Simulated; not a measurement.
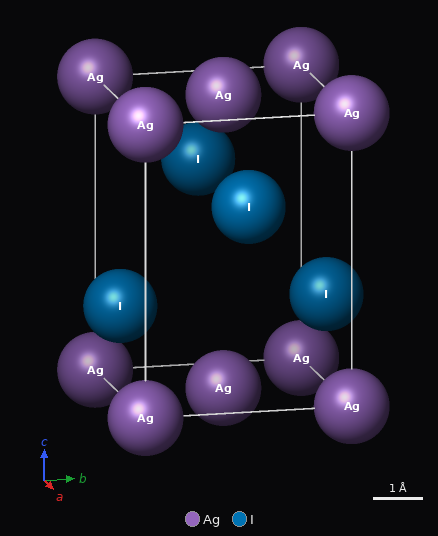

The image is a spheres-only drawing of a crystal, viewed slightly off an axis. Thin lines show the conventional unit cell, with boundary atoms drawn in all their periodic places. Cell: a = 4.39 Å, b = 4.39 Å, c = 6.24 Å, α = 90.00°, β = 90.00°, γ = 90.00°.

The structure comes from a structure as deposited in the Crystallography Open Database. Earlier steps of the study may have refined or changed the cell and positions. It was run through an electronic-structure code as a DFT input.

Q: State composition, symmetry and coordination.

A: The stoichiometry is AgI. Space group: P4/nmm (No. 129). Lattice: primitive tetragonal. The cell has 4 atoms, namely 2 Ag, 2 I. The neighbours of Ag are four I in a distorted tetrahedral arrangement at about 2.9 Å. Each I atom has four Ag at about 2.9 Å around it. Some metal-metal contacts may not be counted.

Results below were computed with DFT PBE+D3(BJ), scalar-relativistic, plane waves, PAW; the settings were plane waves up to 420 eV, k-grid 6×6×6, Gaussian smearing of 0.02 eV, no spin polarisation.

Q: Metal or not?

A: A semiconductor at this level, with a gap of 1.25 eV, direct.

Q: What does a Bader analysis give?

A: Ag +0.25 e; I -0.25 e.

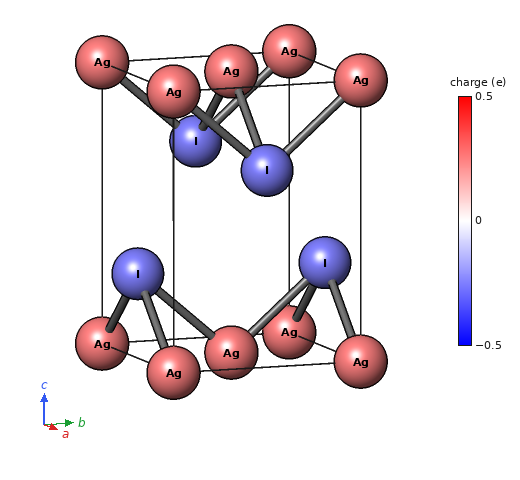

The atoms coloured by those charges. The run's cell of 4 atoms is drawn.

Q: Does the calculation find this structure at rest?

A: Yes. All forces vanish to within 0.01 eV/Å. The pressure is 0.0 GPa, close to zero.

The PBE+D3(BJ) single point behind this (4 atoms in its input) took 46 s on one thread of Intel Xeon 6975P-C (Granite Rapids). Launch command: `dft run input.yaml --threads 1 --pin off --max-ram 2560MiB --backend cpu --events-out ev --progress --plain --runs-dir out`. The host was shared, and the program was a development build.
